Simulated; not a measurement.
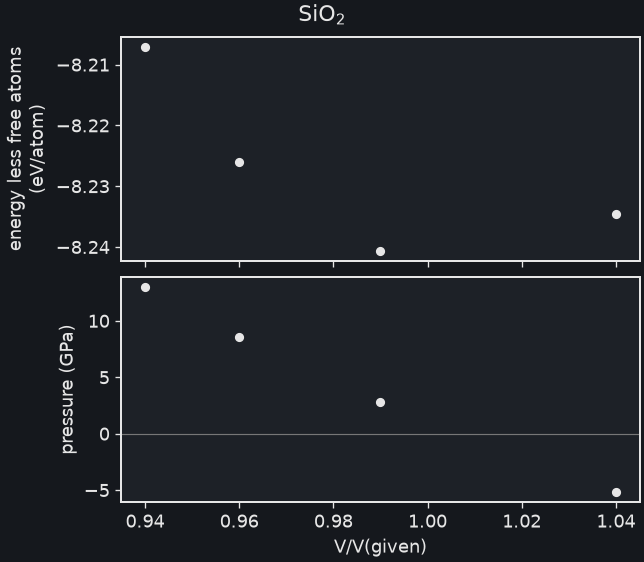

The picture above shows the energy less free atoms and pressure against V/V(given) for SiO₂, space group I-42d (No. 122).

Structure:
```xyz
6
Lattice="-2.3741 2.3741 3.7440 2.3741 -2.3741 3.7440 2.3741 2.3741 -3.7440" Properties=species:S:1:pos:R:3 pbc="T T T"
Si    0.0000    0.0000    0.0000
Si    0.0000    2.3741    1.8720
O     1.1870    2.9600    2.8080
O     0.5859    1.1870    0.9360
O    -1.1870    1.7882    2.8080
O    -0.5859    3.5612    0.9360
```

Method: periodic Kohn-Sham DFT of a crystal at fixed atoms, scaled to the stated factor times the given cell; pressure positive in compression, energy less spherical unpolarised free atoms. Level: PBEsol.

- method: all-electron LAPW
- relativity: scalar
- k mesh: 7×7×7
- occupations: Fermi–Dirac
- smearing width: 0.03 eV
- basis error target: 1 (meV/atom)
- nucleus: Gaussian

V(given) is 14.07 Å³/atom.

Where is the energy less free atoms lowest, and are there other minima?

The lowest computed point is at V/V(given) 0.99 (−8.2407 eV/atom), and no other minimum shows among the points.

What does the pressure do across the range?

It falls from 12.9 GPa at V/V(given) 0.94 to −5.2 GPa at 1.04, and changes sign near 1.01.

Note: the atomic fractions, and in a volume scan the shape, are frozen while scaling, which makes layered, chain and framework solids too stiff.

Run times: 4 timed runs behind this (inputs of 6 atoms) took 1.8 to 1.9 min of wall time each, on 2 threads of Arm Neoverse V2. Launch command: `dft run input.yaml --threads 2 --pin off --max-ram 8192MiB --backend cpu --events-out ev --progress --plain --runs-dir out`. The hosts were shared with other jobs. The program was a development build.
